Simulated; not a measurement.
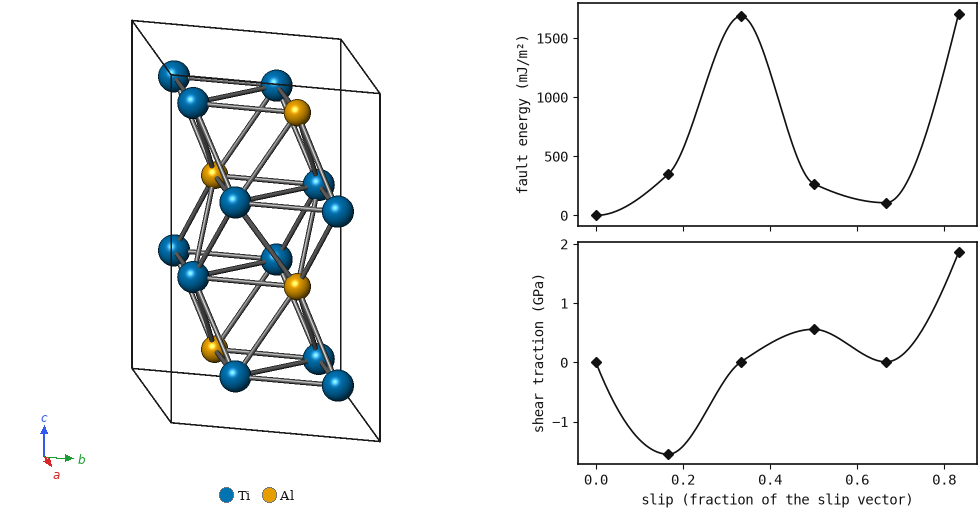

Plotted: fault energy and shear traction against slip for Ti₃Al, space group P6_3/mmc (No. 194). The cell is drawn beside the plot.

Starting cell:
```yaml
crystal:
  lattice:
    - [-5.75534, 0.00000, 0.00000]
    - [-2.87767, -4.98427, 0.00000]
    - [0.00000, 0.00000, 9.30828]
  atoms:
    - { symbol: Ti, position: [0.33958, 0.83021, 0.62500] }
    - { symbol: Ti, position: [0.33958, 0.83021, 0.12500] }
    - { symbol: Ti, position: [0.16979, 0.16979, 0.87500] }
    - { symbol: Ti, position: [0.16979, 0.16979, 0.37500] }
    - { symbol: Ti, position: [0.83021, 0.33958, 0.62500] }
    - { symbol: Ti, position: [0.83021, 0.33958, 0.12500] }
    - { symbol: Ti, position: [0.66042, 0.16979, 0.87500] }
    - { symbol: Ti, position: [0.66042, 0.16979, 0.37500] }
    - { symbol: Ti, position: [0.83021, 0.83021, 0.62500] }
    - { symbol: Ti, position: [0.83021, 0.83021, 0.12500] }
    - { symbol: Ti, position: [0.16979, 0.66042, 0.87500] }
    - { symbol: Ti, position: [0.16979, 0.66042, 0.37500] }
    - { symbol: Al, position: [0.33333, 0.33333, 0.62500] }
    - { symbol: Al, position: [0.33333, 0.33333, 0.12500] }
    - { symbol: Al, position: [0.66667, 0.66667, 0.87500] }
    - { symbol: Al, position: [0.66667, 0.66667, 0.37500] }
```

Method: rigid slide of a crystal across a plane by tilting cell vector c, one fault a cell, unrelaxed, by plane-wave density functional theory with PAW datasets, free energies less that of the undisturbed cell; scalar-relativistic. Level: PBE, no spin polarisation.

- wave cutoff: 420 eV
- k mesh: 8×8×4
- occupations: Gaussian
- smearing width: 0.15 eV
- k shift: (0, 0, 0) (mesh steps)
- start: relaxed
- height of the cut: 0 (fraction of cell vector c)
- slip vector: (1, 1) (multiples of cell vectors a and b)

How high is the barrier to slip, and is there a metastable fault?

Answer. The highest fault energy among the points, a lower bound to the barrier to rigid slip along this vector, is 1710 mJ/m² at slip 0.833; a local minimum of 107 mJ/m² at slip 0.667 lies on this line, which needn't make it a metastable fault.

How does the shear traction vary with slip?

Answer. It goes from 0.00 GPa at slip 0.0000 to 1.86 GPa at 0.8333, not monotonically, with a low of −1.55 GPa at 0.1667.

The computed values:

| slip (fraction of the slip vector) | fault energy (mJ/m²) | shear traction (GPa) |
| --- | --- | --- |
| 0.0000 | 0.0 | 0.00 |
| 0.1667 | 351.4 | −1.55 |
| 0.3333 | 1686.7 | 0.01 |
| 0.5000 | 269.0 | 0.56 |
| 0.6667 | 107.4 | 0.01 |
| 0.8333 | 1708.6 | 1.86 |

Cost: 6 of the runs behind this (PBE single point; inputs of 16 atoms) took 20 to 79 s of wall time each (median 54 s), on 2 threads of Arm Neoverse V2. Launch command: `dft run input.yaml --threads 2 --pin off --max-ram 5120MiB --backend cpu --events-out ev --progress --plain --runs-dir out`. The hosts were shared with other jobs. The program was a development build.
